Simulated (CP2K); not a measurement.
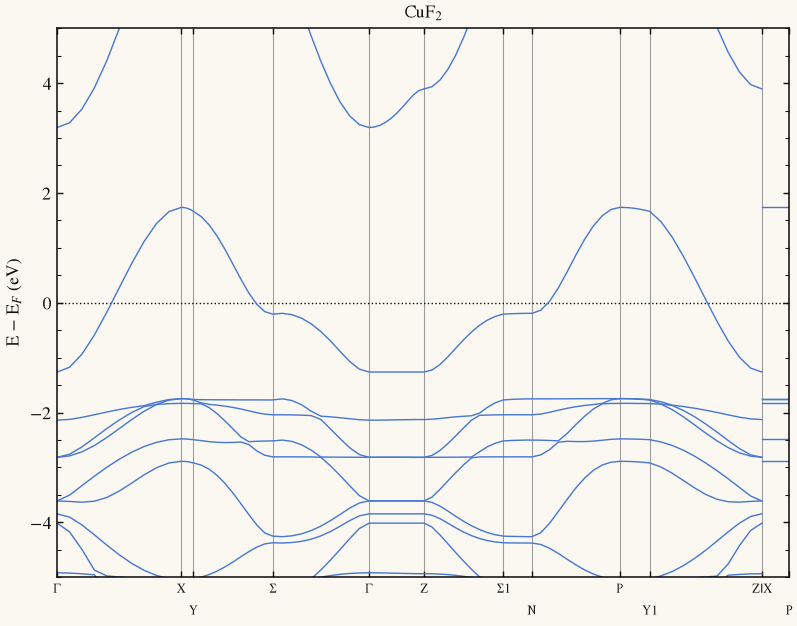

Band structure. Energies are counted from the Fermi level.

What lattice type does the k path imply?

A body-centred tetragonal lattice: the path Γ–X–Y–Σ–Γ–Z–Σ1–N–P–Y1–Z|X–P runs through the special points of its Brillouin zone.

System: CuF₂, space group I4/mmm (No. 139), 3 atoms in the primitive cell; a = 3.733 Å, c = 11.934 Å (tetragonal axes).

Level of theory: r2SCAN, POTENTIAL_UZH Cu GTH-SCAN-q11, F GTH-SCAN-q7; TZVP-MOLOPT-SCAN-GTH basis, no spin polarisation, no spin-orbit coupling, 10×10×10 k mesh, Fermi-Dirac smearing of 0.05 eV; code CP2K 2026.2.

Does this material conduct, going by its bands?

A metal: 1 band crosses the Fermi level along this path.

On which lines of the path do bands cross the Fermi level?

Bands cross the Fermi level on Γ–X, Y–Σ, N–P and Y1–Z, and not on X–Y, Σ–Γ, Γ–Z, Z–Σ1, Σ1–N, P–Y1 and X–P.

The basis of atomic orbitals isn't converged, which shifts gaps and empty levels. An odd number of electrons without spin polarisation forces a metal; a magnetic or distorted state may lie lower. The run has no spin polarisation, though such a crystal can be magnetic. Semilocal functionals often make such compounds metallic where correlation or magnetic order opens a gap, which also shifts bond lengths. The cell comes from a database of computed structures, and whether it is the stable form of this composition wasn't checked. Bands are joined in order of energy, so crossings between the computed points show as kinks or gaps. In reduced coordinates of the cell that was run, X is (−0.5, 0.5, 0), Y is (−0.5, 0.5, −0.049), Σ is (−0.274, 0.274, −0.274), Z is (0.5, 0.5, −0.5), Σ1 is (0.274, 0.726, −0.726), N is (0, 0.5, −0.5), P is (−0.25, 0.75, −0.25) and Y1 is (0.049, 0.951, −0.5).

Cost: the r2SCAN band structure behind this (3 atoms in its input) took 4.4 min on one thread of Arm Neoverse V2. Command: `OMP_NUM_THREADS=1 cp2k.psmp -i cuf2_bands.inp -o cuf2_bands.out`. The host was shared with other jobs.
